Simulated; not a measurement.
**WS$_{2}$: single-point calculation (part 2 of 2)**

WS$_{2}$ (P3m1, 36 atoms in the cell); DFT PBE, scalar-relativistic, plane waves, PAW, no spin polarisation; cutoff 420 eV, 2×2×2 k-mesh, Gaussian smearing of 0.05 eV. The structure derives from a Materials Project entry.

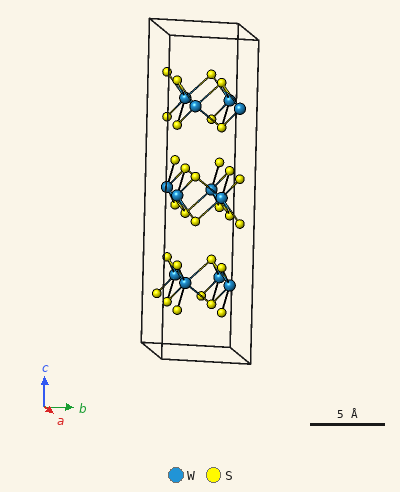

The input geometry (ball-and-stick view of the cell of the calculation, with the vacuum cut short, seen slightly off an axis).

The program's output, continued
```
  k-point 0: bands = ["-68.9187", "-68.9181", "-68.9181", "-68.9019", "-68.9019", "-68.9019", "-68.9013", "-68.9013", "-68.9013", "-68.9013", "-68.9013", "-68.9013", "-33.3855", "-33.3855", "-33.3855", "-33.3844", "-33.3844", "-33.3844", "-33.3841", "-33.3841", "-33.3841", "-33.1987", "-33.1984", "-33.1983", "-33.1364", "-33.1364", "-33.1364", "-33.1361", "-33.1361", "-33.1361", "-33.1361", "-33.1361", "-33.1361", "-33.1307", "-33.1307", "-33.1307", "-33.1296", "-33.1296", "-33.1296", "-33.1294",
      "-33.1294", "-33.1294", "-33.0518", "-33.0518", "-33.0507", "-33.0507", "-33.0505", "-33.0505", "-9.8349", "-9.7876", "-9.7465", "-8.2079", "-8.1157", "-8.0352", "-7.6953", "-7.6953", "-7.6953", "-7.6718", "-7.6718", "-7.6718", "-7.6546", "-7.6546", "-7.6546", "-7.4146", "-7.4146", "-7.4146", "-7.3919", "-7.3919", "-7.3919", "-7.3786", "-7.3786", "-7.3786", "-1.6111", "-1.5527", "-1.5527", "-1.5527", "-1.4907", "-1.4907", "-1.4907", "-1.4360",
      "-1.4360", "-1.4360", "-1.3667", "-1.1173", "-0.2064", "-0.2064", "-0.2064", "-0.1550", "-0.1550", "-0.1549", "-0.1019", "-0.1019", "-0.1019", "0.4277", "0.4277", "0.4277", "0.5890", "0.5890", "0.5891", "0.7237", "0.7237", "0.7238", "1.5446", "1.5446", "1.5446", "1.5629", "1.5629", "1.5629", "1.5762", "1.5762", "1.5762", "2.1013", "2.1013", "2.1064", "2.1064", "2.1084", "2.1084", "2.3557", "2.8445", "2.8445",
      "2.8445", "2.8902", "2.8902", "2.8902", "2.8909", "2.9250", "2.9250", "2.9250", "3.3384", "3.3384", "3.3505", "3.3505", "3.3579", "3.3579", "3.5174", "3.6642", "3.6642", "3.6642", "3.7057", "3.7057", "3.7057", "3.7396", "3.7396", "3.7396", "4.0423", "4.0423", "4.0423", "4.0887", "4.0887", "4.0887", "4.1199", "4.1199", "4.1199", "4.7655", "5.1526", "5.4557", "7.8491", "7.8491", "7.8491", "7.8600",
      "7.8600", "7.8600", "7.8684", "7.8684", "7.8684", "7.8909", "7.8909", "7.8970", "7.8970", "7.8996", "7.8996", "8.0391", "8.0391", "8.0781", "8.0781", "8.1088", "8.1088", "8.2589", "8.2589", "8.2589"]
  k-point 1: bands = ["-68.9187", "-68.9181", "-68.9181", "-68.9019", "-68.9019", "-68.9019", "-68.9013", "-68.9013", "-68.9013", "-68.9013", "-68.9013", "-68.9013", "-33.3855", "-33.3855", "-33.3855", "-33.3844", "-33.3844", "-33.3844", "-33.3841", "-33.3841", "-33.3841", "-33.1987", "-33.1984", "-33.1983", "-33.1364", "-33.1364", "-33.1364", "-33.1361", "-33.1361", "-33.1361", "-33.1361", "-33.1361", "-33.1361", "-33.1307", "-33.1307", "-33.1307", "-33.1296", "-33.1296", "-33.1296", "-33.1294",
      "-33.1294", "-33.1294", "-33.0518", "-33.0518", "-33.0507", "-33.0507", "-33.0505", "-33.0505", "-9.8349", "-9.7876", "-9.7465", "-8.2079", "-8.1157", "-8.0352", "-7.6953", "-7.6953", "-7.6953", "-7.6718", "-7.6718", "-7.6718", "-7.6546", "-7.6546", "-7.6546", "-7.4146", "-7.4146", "-7.4146", "-7.3919", "-7.3919", "-7.3919", "-7.3786", "-7.3786", "-7.3786", "-1.6111", "-1.5527", "-1.5527", "-1.5527", "-1.4907", "-1.4907", "-1.4907", "-1.4360",
      "-1.4360", "-1.4360", "-1.3667", "-1.1173", "-0.2064", "-0.2064", "-0.2064", "-0.1550", "-0.1550", "-0.1549", "-0.1019", "-0.1019", "-0.1019", "0.4277", "0.4277", "0.4277", "0.5890", "0.5890", "0.5891", "0.7237", "0.7237", "0.7238", "1.5446", "1.5446", "1.5446", "1.5629", "1.5629", "1.5629", "1.5762", "1.5762", "1.5762", "2.1013", "2.1013", "2.1064", "2.1064", "2.1084", "2.1084", "2.3557", "2.8445", "2.8445",
      "2.8445", "2.8902", "2.8902", "2.8902", "2.8909", "2.9250", "2.9250", "2.9250", "3.3384", "3.3384", "3.3505", "3.3505", "3.3579", "3.3579", "3.5174", "3.6642", "3.6642", "3.6642", "3.7057", "3.7057", "3.7057", "3.7396", "3.7396", "3.7396", "4.0423", "4.0423", "4.0423", "4.0887", "4.0887", "4.0887", "4.1199", "4.1199", "4.1199", "4.7655", "5.1526", "5.4557", "7.8491", "7.8491", "7.8491", "7.8600",
      "7.8600", "7.8600", "7.8684", "7.8684", "7.8684", "7.8909", "7.8909", "7.8970", "7.8970", "7.8996", "7.8996", "8.0391", "8.0391", "8.0781", "8.0781", "8.1088", "8.1088", "8.2589", "8.2589", "8.2589"]
  k-point 2: bands = ["-68.9103", "-68.9103", "-68.9097", "-68.9097", "-68.9097", "-68.9097", "-68.9019", "-68.9019", "-68.9013", "-68.9013", "-68.9013", "-68.9013", "-33.3241", "-33.3241", "-33.3230", "-33.3230", "-33.3228", "-33.3228", "-33.2210", "-33.2210", "-33.2199", "-33.2199", "-33.2197", "-33.2197", "-33.1941", "-33.1941", "-33.1930", "-33.1930", "-33.1928", "-33.1928", "-33.1676", "-33.1676", "-33.1673", "-33.1673", "-33.1673", "-33.1673", "-33.1364", "-33.1364", "-33.1361", "-33.1361",
      "-33.1361", "-33.1361", "-33.0914", "-33.0914", "-33.0903", "-33.0903", "-33.0901", "-33.0901", "-8.9089", "-8.9089", "-8.8642", "-8.8642", "-8.8253", "-8.8253", "-7.8558", "-7.8558", "-7.7870", "-7.7870", "-7.7303", "-7.7303", "-7.7298", "-7.7298", "-7.7025", "-7.7025", "-7.6803", "-7.6803", "-7.3972", "-7.3972", "-7.3659", "-7.3659", "-7.3445", "-7.3445", "-0.7586", "-0.7586", "-0.7203", "-0.7203", "-0.7085", "-0.7085", "-0.6960", "-0.6960",
      "-0.5172", "-0.5172", "-0.3277", "-0.3277", "-0.3014", "-0.3014", "-0.2708", "-0.2708", "-0.2473", "-0.2473", "0.4252", "0.4252", "0.4769", "0.4769", "0.5543", "0.5543", "0.7769", "0.7769", "0.8147", "0.8147", "0.8778", "0.8778", "0.9930", "0.9930", "1.1681", "1.1681", "1.2756", "1.2756", "1.3168", "1.3168", "1.4787", "1.4787", "1.5977", "1.5977", "1.6329", "1.6329", "1.7078", "1.7078", "1.7532", "1.7532",
      "2.2718", "2.2718", "2.2883", "2.2883", "2.3000", "2.3000", "2.9356", "2.9356", "2.9521", "2.9521", "2.9628", "2.9628", "3.0539", "3.0539", "3.1014", "3.1014", "3.1581", "3.1581", "3.1733", "3.1733", "3.3651", "3.3651", "3.5969", "3.5969", "4.1353", "4.1353", "4.1791", "4.1791", "4.2005", "4.2005", "4.3828", "4.3828", "4.4048", "4.4048", "4.4199", "4.4199", "7.1446", "7.1446", "7.2777", "7.2777",
      "7.3831", "7.3831", "7.4426", "7.4426", "7.5283", "7.5283", "7.5751", "7.5751", "7.6073", "7.6073", "7.6172", "7.6172", "7.6740", "7.6740", "8.0841", "8.0841", "8.1738", "8.1738", "8.2153", "8.2153"]
  k-point 5: bands = ["-68.9103", "-68.9103", "-68.9097", "-68.9097", "-68.9097", "-68.9097", "-68.9019", "-68.9019", "-68.9013", "-68.9013", "-68.9013", "-68.9013", "-33.3241", "-33.3241", "-33.3230", "-33.3230", "-33.3228", "-33.3228", "-33.2210", "-33.2210", "-33.2199", "-33.2199", "-33.2197", "-33.2197", "-33.1941", "-33.1941", "-33.1930", "-33.1930", "-33.1928", "-33.1928", "-33.1676", "-33.1676", "-33.1673", "-33.1673", "-33.1673", "-33.1673", "-33.1364", "-33.1364", "-33.1361", "-33.1361",
      "-33.1361", "-33.1361", "-33.0914", "-33.0914", "-33.0903", "-33.0903", "-33.0901", "-33.0901", "-8.9089", "-8.9089", "-8.8642", "-8.8642", "-8.8253", "-8.8253", "-7.8558", "-7.8558", "-7.7870", "-7.7870", "-7.7303", "-7.7303", "-7.7298", "-7.7298", "-7.7024", "-7.7024", "-7.6803", "-7.6803", "-7.3973", "-7.3973", "-7.3659", "-7.3659", "-7.3446", "-7.3446", "-0.7586", "-0.7586", "-0.7203", "-0.7203", "-0.7085", "-0.7085", "-0.6960", "-0.6960",
      "-0.5172", "-0.5172", "-0.3277", "-0.3277", "-0.3014", "-0.3014", "-0.2708", "-0.2708", "-0.2473", "-0.2473", "0.4252", "0.4252", "0.4769", "0.4769", "0.5543", "0.5543", "0.7769", "0.7769", "0.8147", "0.8147", "0.8778", "0.8778", "0.9931", "0.9931", "1.1681", "1.1681", "1.2756", "1.2756", "1.3168", "1.3168", "1.4787", "1.4787", "1.5977", "1.5977", "1.6329", "1.6329", "1.7078", "1.7078", "1.7532", "1.7532",
      "2.2718", "2.2718", "2.2883", "2.2883", "2.3000", "2.3000", "2.9356", "2.9356", "2.9521", "2.9521", "2.9628", "2.9628", "3.0539", "3.0539", "3.1014", "3.1014", "3.1581", "3.1581", "3.1733", "3.1733", "3.3651", "3.3651", "3.5969", "3.5969", "4.1353", "4.1353", "4.1791", "4.1791", "4.2005", "4.2005", "4.3828", "4.3828", "4.4048", "4.4048", "4.4199", "4.4199", "7.1447", "7.1447", "7.2777", "7.2777",
      "7.3830", "7.3830", "7.4426", "7.4426", "7.5283", "7.5283", "7.5750", "7.5750", "7.6073", "7.6073", "7.6172", "7.6172", "7.6741", "7.6741", "8.0841", "8.0841", "8.1738", "8.1738", "8.2153", "8.2153"]
```

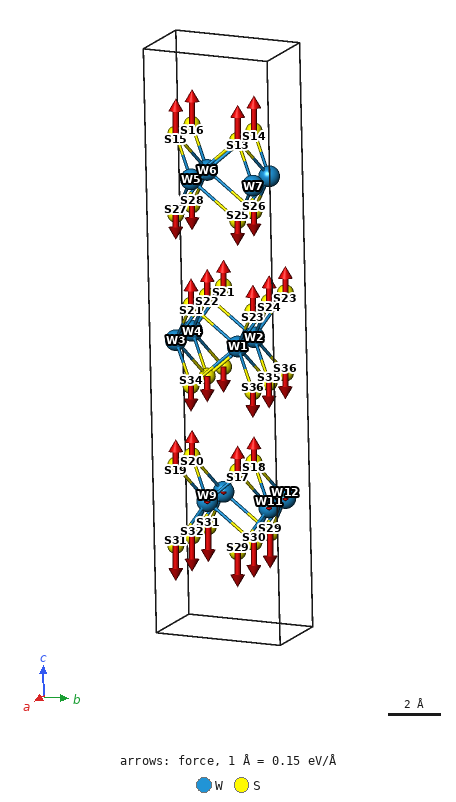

Forces on the atoms as red arrows (ball-and-stick view of the cell of the calculation, with the vacuum cut short, seen slightly off an axis; atoms are numbered from 1 in the order of the input); the smallest are left out. The largest act on S13, S14, S15, S16, S29, S30 and 2 more (0.21 eV/Å); S21, S22, S23, S24 (0.16 eV/Å); S17, S18, S19, S20, S25, S26 and 6 more (0.15 eV/Å). The geometry is not a stationary point of this energy.

Run time: the run behind this (36 atoms in its input) took 35 s of wall time on 4 threads of Arm Neoverse N1, with a peak memory of 4 GiB. Command: `dft run input.yaml --threads 4 --pin off --max-ram 10240MiB --backend cpu --events-out ev --progress --plain --runs-dir out`. The host was shared, so the time is rough. The program was a development build.
